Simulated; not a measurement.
**Al2Ru: one change and its effect**

System: Al2Ru (Fddd, 6 atoms in the cell).
Method of the first run: DFT PBE, scalar-relativistic, plane waves, PAW, no spin polarisation.

The structure derives from a Materials Project entry. Text and figures count atoms from 1; the logs count them from 0 in places.

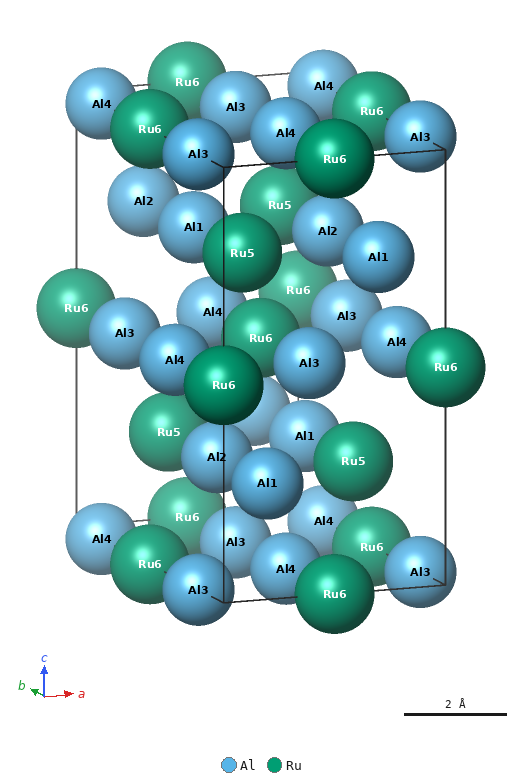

The starting structure (spheres-only view of the cell 4 times as large as that of the calculation, set on its symmetry axes, seen slightly off an axis; atoms are numbered from 1 in the order of the input).

Input, the first run:
```yaml
crystal:
  lattice:
    - [0.0, 3.9898374997, 4.3915250777]
    - [2.3524746913, 0.0, 4.3915250777]
    - [2.3524746913, 3.9898374997, 0.0]
  atoms:
    - { symbol: Al, position: [0.07906103, 0.42093897, 0.07906103] }
    - { symbol: Al, position: [0.42093897, 0.07906103, 0.42093897] }
    - { symbol: Al, position: [0.17093897, 0.82906103, 0.17093897] }
    - { symbol: Al, position: [0.82906103, 0.17093897, 0.82906103] }
    - { symbol: Ru, position: [0.75, 0.75, 0.75] }
    - { symbol: Ru, position: [0.5, 0.5, 0.5] }
basis:
  ecutwfc: 420
kpoints:
  mp_grid: { grid: [10, 10, 10] }
hamiltonian:
  xc: pbe
scf:
  occupations: { method: gaussian, width: 0.01 }
output:
  forces: true
  stress: true
  eigenvalues: true
relax:
  adjacent_minimum: "off"
  f_tol: 0.01
  max_steps: 60
  cell: { stress_tol: 0.05 }
```

Command:
```bash
dft run input.yaml --threads 1 --pin off --max-ram 2560MiB --backend cpu --events-out ev --progress --plain --runs-dir out
```

Hardware: 1 thread of Intel Xeon (Granite Rapids), 32 GiB of memory available, shared host.

Output, shortened to warnings, some set-up lines, iterations and results (the first run):
```
Basis set: ecut = 420 eV, 1625 PW (Γ), exchange–correlation on 80×72×64 points (8 copies of the dense FFT grid, shifted against one another)
Symmetry: 8 space group operations
k-points: 171 of 1000
Initial density: superposition of atomic densities (neutral atoms: chi_scale 0, normalization atom), corrected by the library's trained network
[...]
SCF iter   1: F=—  HF=-13911.526245 eV  |F-HF|=—  |Δ(HF+E_count)|=         —  Δρ=3.78e-3  dr2=1.03e-2  ethr=1.77e-3  ⟨swp⟩=7.1  Hψ=22701  notcnv=0
SCF iter   2: F=—  HF=-13911.525364 eV  |F-HF|=—  |Δ(HF+E_count)|=   8.81e-4  Δρ=1.60e-3  dr2=8.99e-4  ethr=2.34e-5  ⟨swp⟩=2.3  Hψ=9408  notcnv=0  defer=250
SCF iter   3: F=—  HF=-13911.525626 eV  |F-HF|=—  |Δ(HF+E_count)|=   2.62e-4  Δρ=4.15e-4  dr2=4.43e-5  ethr=2.04e-6  ⟨swp⟩=2.4  Hψ=7742  notcnv=0  defer=250
SCF iter   4: F=—  HF=-13911.525622 eV  |F-HF|=—  |Δ(HF+E_count)|=   3.72e-6  Δρ=2.51e-5  dr2=3.99e-7  ethr=1.01e-7  ⟨swp⟩=2.1  Hψ=7055  notcnv=0  defer=250
SCF iter   5: F=-13911.525622 eV  HF=-13911.525622 eV  |F-HF|=1.65e-9  |Δ(HF+E_count)|=   4.52e-8  Δρ=6.34e-6  dr2=1.44e-8  ethr=9.08e-10  ⟨swp⟩=2.3  Hψ=7151  notcnv=0  …
[... 24 lines ...]
SCF iter   6: F=-13911.547400 eV  HF=-13911.547400 eV  |F-HF|=3.64e-12  |Δ(HF+E_count)|=  3.64e-12  Δρ=7.41e-9  dr2=5.77e-14  ethr=1.00e-12  ⟨swp⟩=1.0  Hψ=4788  notcnv=0
SCF iter   7: F=-13911.547400 eV  HF=-13911.547400 eV  |F-HF|=0.00e0  |Δ(HF+E_count)|=    0.00e0  Δρ=1.75e-9  dr2=3.46e-15  ethr=1.00e-12  ⟨swp⟩=1.0  Hψ=4788  notcnv=0
SCF iter   8: F=-13911.547400 eV  HF=-13911.547400 eV  |F-HF|=3.64e-12  |Δ(HF+E_count)|=    0.00e0  Δρ=1.90e-10  dr2=2.02e-17  ethr=1.00e-12  ⟨swp⟩=1.9  Hψ=10548  notcnv=0
SCF 4 converged in 8 iterations: F = -13911.547400 eV  dr2 = 2.02e-17
relax step   4: F+E_penalty+E_count = -13911.54740010 eV  Δ(F+E_penalty+E_count) = -8.240e-4 eV  max|allowed force component| = 3.299e-3 eV/Å  Δτ_max = 0.0000 Å  P = -0.013 …
basis re-selected at this cell: Δ(F+E_penalty+E_count) = -8.240e-4 eV, ΔP = +0.011 GPa vs the last step (what re-selecting the basis moved, of the pressure what is left beyond the Pulay correction that the steps carried, after the strain that the cell walked since its last selection, with what the …
SCF converged after 8 iterations
Free energy (F): -13911.547400 eV
Harris-Foulkes:  -13911.547400 eV  (|F-HF|=3.64e-12)
Internal energy: -13911.547400 eV  (E = F + TS)
E sigma→0 (E₀):  -13911.547400 eV
Fermi energy:    13.842685 eV
--- Per-component energies (eV) ---
  E_band       = -300.785146
  E_kinetic    = 1130.734569
  E_local      = -4243.147041  (includes V_loc(G=0)·N_el)
  E_nonlocal   = 728.508854
  E_hartree    = 1571.732571
  E_xc         = -544.554326
  E_vxc        = -600.171606  (∫ρ·V_xc dr)
  E_paw        = -8792.773610  (= ΣΔE_a)
  E_vpaw       = -460.174689  (= ΣTr[D̂ρ^β])
  E_aug_tail   = -0.000373  (compensation charges beyond the density's cutoff)
  E_ewald      = -3762.048043
  E_smearing   = -0.000000  (= −TS)
  E_closure    = -0.000000  (closes the sum)
  Σ components = -13911.547400   (vs F -13911.547400, Δ=0.00e0)
--- Forces (eV/Å), atoms counted from 1 ---
  atom   1  Al     0.00000000     0.00329929     0.00000000
  atom   2  Al     0.00000000    -0.00329929     0.00000000
  atom   3  Al     0.00000000    -0.00329929     0.00000000
  atom   4  Al     0.00000000     0.00329929     0.00000000
  atom   5  Ru     0.00000000     0.00000000     0.00000000
  atom   6  Ru     0.00000000     0.00000000     0.00000000
  max |Σ_I F_I| component: 0.00e0 eV/Å
--- Stress (GPa, compression-positive) ---
       -0.026086       0.000000       0.000000
        0.000000      -0.003135       0.000000
        0.000000       0.000000      -0.011257
  P = ⅓ Tr σ = -0.0135 GPa (-0.135 kbar)
--- Relaxed structure (3 steps of the walk, 3 accepted, 1 SCFs on fresh bases) ---
  F+E_penalty+E_count = -13911.54740010 eV   max|allowed force component| = 3.299e-3 eV/Å   (the final SCF, on the basis selected at the relaxed cell)
  cell:  # Å, volume = 84.2775 Å³
    - [0.0, 4.026316375485954, 4.417703367000796]
    - [2.36906549648672, 0.0, 4.417703367000796]
    - [2.36906549648672, 4.026316375485954, 0.0]
  atoms:
    - { symbol: Al, position: [0.0790116662982421, 0.4209883337017578, 0.0790116662982421] }
[...]
```

The input of the second run differs as follows (lines with − go, lines with + come):
```diff
-  mp_grid: { grid: [10, 10, 10] }
+  mp_grid: { grid: [6, 6, 6] }
```

What does this change do to the results?

The free energy of the second run is 0.02 meV per atom higher, which measures how much it depends on this numerical setting. The number of SCF iterations is the same. The irreducible k-points go from 171 to 46. On the same kind of shared host the second run took about 0.3 times as long.

Output, shortened to warnings, some set-up lines, iterations and results (the second run):
```
Basis set: ecut = 420 eV, 1625 PW (Γ), exchange–correlation on 80×72×64 points (8 copies of the dense FFT grid, shifted against one another)
Symmetry: 8 space group operations
k-points: 46 of 216
Initial density: superposition of atomic densities (neutral atoms: chi_scale 0, normalization atom), corrected by the library's trained network
[...]
SCF iter   1: F=—  HF=-13911.526163 eV  |F-HF|=—  |Δ(HF+E_count)|=         —  Δρ=3.77e-3  dr2=1.03e-2  ethr=1.77e-3  ⟨swp⟩=7.0  Hψ=6069  notcnv=0
SCF iter   2: F=—  HF=-13911.525291 eV  |F-HF|=—  |Δ(HF+E_count)|=   8.72e-4  Δρ=1.60e-3  dr2=8.94e-4  ethr=2.34e-5  ⟨swp⟩=2.3  Hψ=2555  notcnv=0  defer=72
SCF iter   3: F=—  HF=-13911.525553 eV  |F-HF|=—  |Δ(HF+E_count)|=   2.61e-4  Δρ=4.16e-4  dr2=4.45e-5  ethr=2.03e-6  ⟨swp⟩=2.5  Hψ=2065  notcnv=0  defer=72
SCF iter   4: F=—  HF=-13911.525549 eV  |F-HF|=—  |Δ(HF+E_count)|=   3.57e-6  Δρ=2.44e-5  dr2=3.66e-7  ethr=1.01e-7  ⟨swp⟩=2.0  Hψ=1917  notcnv=0  defer=72
SCF iter   5: F=-13911.525549 eV  HF=-13911.525549 eV  |F-HF|=2.24e-9  |Δ(HF+E_count)|=   4.87e-8  Δρ=6.13e-6  dr2=1.38e-8  ethr=8.32e-10  ⟨swp⟩=2.2  Hψ=1902  notcnv=0  …
[... 24 lines ...]
SCF iter   6: F=-13911.547310 eV  HF=-13911.547310 eV  |F-HF|=5.46e-12  |Δ(HF+E_count)|=  1.82e-12  Δρ=6.81e-9  dr2=4.63e-14  ethr=1.00e-12  ⟨swp⟩=1.0  Hψ=1288  notcnv=0
SCF iter   7: F=-13911.547310 eV  HF=-13911.547310 eV  |F-HF|=1.82e-12  |Δ(HF+E_count)|=  3.64e-12  Δρ=1.68e-9  dr2=2.90e-15  ethr=1.00e-12  ⟨swp⟩=1.0  Hψ=1288  notcnv=0
SCF iter   8: F=-13911.547310 eV  HF=-13911.547310 eV  |F-HF|=3.64e-12  |Δ(HF+E_count)|=  5.46e-12  Δρ=1.95e-10  dr2=2.16e-17  ethr=1.00e-12  ⟨swp⟩=2.0  Hψ=2839  notcnv=0
SCF 4 converged in 8 iterations: F = -13911.547310 eV  dr2 = 2.16e-17
relax step   4: F+E_penalty+E_count = -13911.54731007 eV  Δ(F+E_penalty+E_count) = -8.124e-4 eV  max|allowed force component| = 3.296e-3 eV/Å  Δτ_max = 0.0000 Å  P = -0.014 …
basis re-selected at this cell: Δ(F+E_penalty+E_count) = -8.124e-4 eV, ΔP = +0.010 GPa vs the last step (what re-selecting the basis moved, of the pressure what is left beyond the Pulay correction that the steps carried, after the strain that the cell walked since its last selection, with what the …
SCF converged after 8 iterations
Free energy (F): -13911.547310 eV
Harris-Foulkes:  -13911.547310 eV  (|F-HF|=3.64e-12)
Internal energy: -13911.547310 eV  (E = F + TS)
E sigma→0 (E₀):  -13911.547310 eV
Fermi energy:    13.840141 eV
--- Per-component energies (eV) ---
  E_band       = -300.779527
  E_kinetic    = 1130.737207
  E_local      = -4243.130767  (includes V_loc(G=0)·N_el)
  E_nonlocal   = 728.509649
  E_hartree    = 1571.725928
  E_xc         = -544.554450
  E_vxc        = -600.171801  (∫ρ·V_xc dr)
  E_paw        = -8792.774190  (= ΣΔE_a)
  E_vpaw       = -460.175298  (= ΣTr[D̂ρ^β])
  E_aug_tail   = -0.000373  (compensation charges beyond the density's cutoff)
  E_ewald      = -3762.060314
  E_smearing   = -0.000000  (= −TS)
  E_closure    = 0.000000  (closes the sum)
  Σ components = -13911.547310   (vs F -13911.547310, Δ=0.00e0)
--- Forces (eV/Å), atoms counted from 1 ---
  atom   1  Al     0.00000000     0.00329629    -0.00000000
  atom   2  Al     0.00000000    -0.00329629    -0.00000000
  atom   3  Al     0.00000000    -0.00329629     0.00000000
  atom   4  Al     0.00000000     0.00329629     0.00000000
  atom   5  Ru     0.00000000    -0.00000000     0.00000000
  atom   6  Ru     0.00000000     0.00000000    -0.00000000
  max |Σ_I F_I| component: 0.00e0 eV/Å
--- Stress (GPa, compression-positive) ---
       -0.026891      -0.000000       0.000000
       -0.000000      -0.003499       0.000000
        0.000000       0.000000      -0.010454
  P = ⅓ Tr σ = -0.0136 GPa (-0.136 kbar)
--- Relaxed structure (3 steps of the walk, 3 accepted, 1 SCFs on fresh bases) ---
  F+E_penalty+E_count = -13911.54731007 eV   max|allowed force component| = 3.296e-3 eV/Å   (the final SCF, on the basis selected at the relaxed cell)
  cell:  # Å, volume = 84.2773 Å³
    - [0.0, 4.026283781528191, 4.417851508235214]
    - [2.36899899184312, 0.0, 4.417851508235214]
    - [2.36899899184312, 4.026283781528191, 0.0]
  atoms:
    - { symbol: Al, position: [0.07901103569886067, 0.4209889643011393, 0.07901103569886067] }
[...]
```

The two runs side by side:

```csv
quantity,the first run,the second run
outcome,converged,converged
free energy per atom (eV),−2318.5912,−2318.5912
gap on the mesh (eV),0.09,0.08
pressure (GPa),−0.01,−0.01
largest force (eV/Å),0.003,0.003
SCF iterations,26,26
irreducible k-points,171,46
wall time (shared host),45 s,13 s
```
